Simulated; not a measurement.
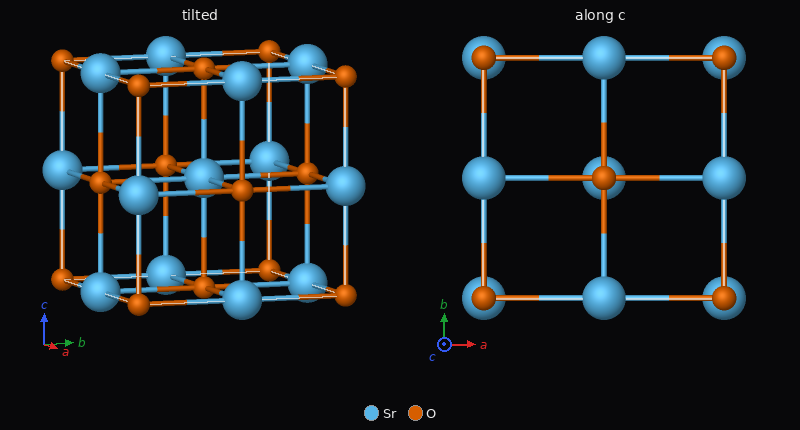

A ball-and-stick rendering, viewed slightly off an axis and along the c axis. The wireframe shows the conventional unit cell. Cell: a = 5.19 Å, b = 5.19 Å, c = 5.19 Å, α = 90.00°, β = 90.00°, γ = 90.00°.

Its origin is a structure as deposited in the Crystallography Open Database. Earlier steps of the study may have refined or changed the cell and positions. A calculation with the program used it as input.

### What can be read from this drawing?

Chemical formula SrO. It belongs to space group Fm-3m (No. 225) and has a face-centred cubic lattice. In terms of structure types, this is rock salt (NaCl type). With Z = 4, the cell contains 4 Sr, 4 O. Sr bonds to six O in an octahedral arrangement at about 2.6 Å. The neighbours of O are six Sr in an octahedral arrangement at about 2.6 Å. The bonds build a three-dimensional framework.

All computed values are from DFT PBE, scalar-relativistic, plane waves, PAW. Settings: a plane-wave cutoff of 420 eV, k-points about 0.26 Å⁻¹ apart, Gaussian smearing of 0.02 eV, no spin polarisation.

### Does it come out as a metal, or with a gap?

An insulator at this level, with a gap of 3.33 eV, indirect.

### State the Bader charges by element.

Sr +1.49 e; O -1.49 e.

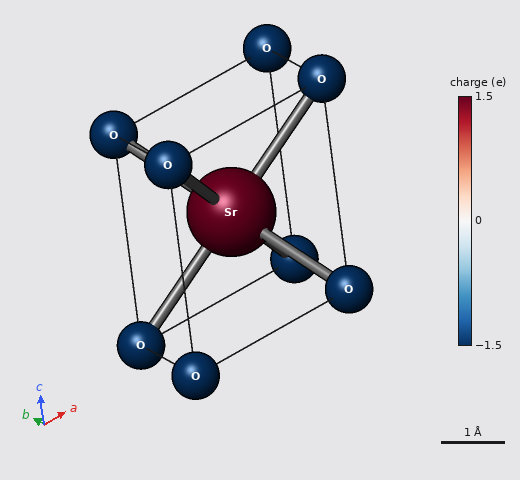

The atoms coloured by those charges. The run's cell of 2 atoms is drawn, so axes and origin can differ from the first picture.

### Has the structure come to rest?

Yes. All forces vanish to within 0.01 eV/Å. The pressure is 0.0 GPa, close to zero.

Run time: a run of the PBE single point behind this (2 atoms in its input) needed 7.5 s (wall time) on one thread of Intel Xeon 6975P-C (Granite Rapids). The command was `dft run input.yaml --threads 1 --pin off --max-ram 2560MiB --backend cpu --events-out ev --progress --plain --runs-dir out`. The host was shared with other jobs. The program was a development build.
